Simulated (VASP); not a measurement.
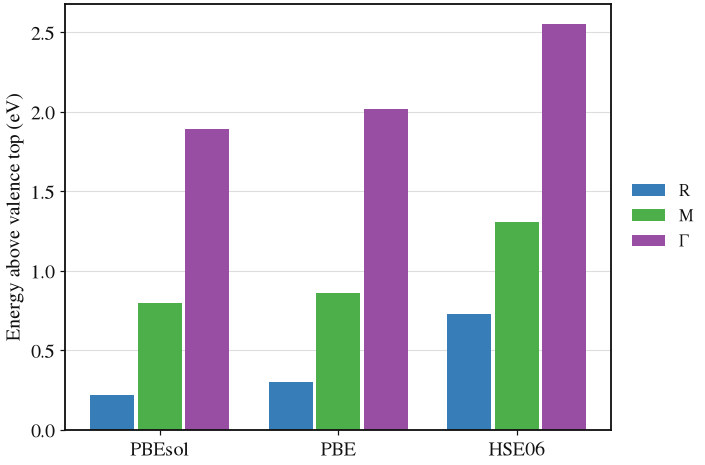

Lowest conduction level at each named k point, counted from the valence-band top at R, by several methods on one cell of cubic perovskite-type CsSnBr3, space group Pm-3m, 5 atoms in the cell; cubic a = 5.769 Å. All runs are without spin-orbit coupling and carry no moments.

| method | program | R (eV) | M (eV) | Γ (eV) |
| --- | --- | --- | --- | --- |
| PBEsol | VASP | 0.22 | 0.80 | 1.89 |
| PBE | VASP | 0.30 | 0.86 | 2.02 |
| HSE06 | VASP | 0.73 | 1.31 | 2.55 |

One method is left out: PBE0. Predict its row. It was run as: PBE0, VASP PAW PBE potentials, release 64 (Cs_sv, Sn_d, Br), 4×4×4 k mesh, 520 eV cutoff, Gaussian smearing of 0.03 eV (VASP 6.6.1).

Answer. PBE0 keeps the long-range exact exchange that HSE06 screens off, so it lies above HSE06, here by 0.60 eV at R. PBE0 gives 1.33 eV at R, 1.93 eV at M and 3.17 eV at Γ, which is +1.03 eV from PBE at R.

Does PBE0 shift these levels rigidly from PBE?

Answer. The shifts are +1.03 eV at R, +1.07 eV at M and +1.15 eV at Γ, and at points that aren't plotted +1.11 eV (X): over the named points that both runs hold, a spread of 0.12 eV on a mean of 1.09 eV, so one shift describes them well.

How do the methods rank at R?

Answer. From low to high: PBEsol 0.22, PBE 0.30, HSE06 0.73, PBE0 1.33 eV.

Settings. PBEsol: VASP PAW PBE potentials, release 64 (Cs_sv, Sn_d, Br), 6×6×6 k mesh, 600 eV cutoff, Gaussian smearing of 0.03 eV (VASP). PBE: VASP PAW PBE potentials, release 64 (Cs_sv, Sn_d, Br), 4×4×4 k mesh, 520 eV cutoff, Gaussian smearing of 0.03 eV (VASP). HSE06: VASP PAW PBE potentials, release 64 (Cs_sv, Sn_d, Br), 4×4×4 k mesh, 520 eV cutoff, Gaussian smearing of 0.03 eV (VASP 6.6.1).

These are four of the 5 methods that were run on this cell. Spin-orbit coupling is left out, which matters for Sn and Br. PBEsol, HSE06 and PBE0: the PAW data sets were made with another functional. PBE, HSE06 and PBE0: the cell was derived from a database entry in an earlier step, so it needn't be the measured one. LDA, GGA and most meta-GGA functionals understate gaps.

Wall times with 5 atoms in the input: PBE band structure, 23 s on 4 MPI ranks; PBEsol cell relaxation, 2.2 min on one MPI rank; PBE0 band structure, 13 min on 4 MPI ranks; HSE06 band structure, 14 min on 4 MPI ranks. They ran on Intel Xeon 6975P-C (Granite Rapids) or Intel Xeon Platinum 8488C (Sapphire Rapids). Launch command of the longest: `mpirun -np 4 vasp_std > vasp.out`. This isn't a like-for-like benchmark. The hosts were shared with other jobs, which can slow a run.
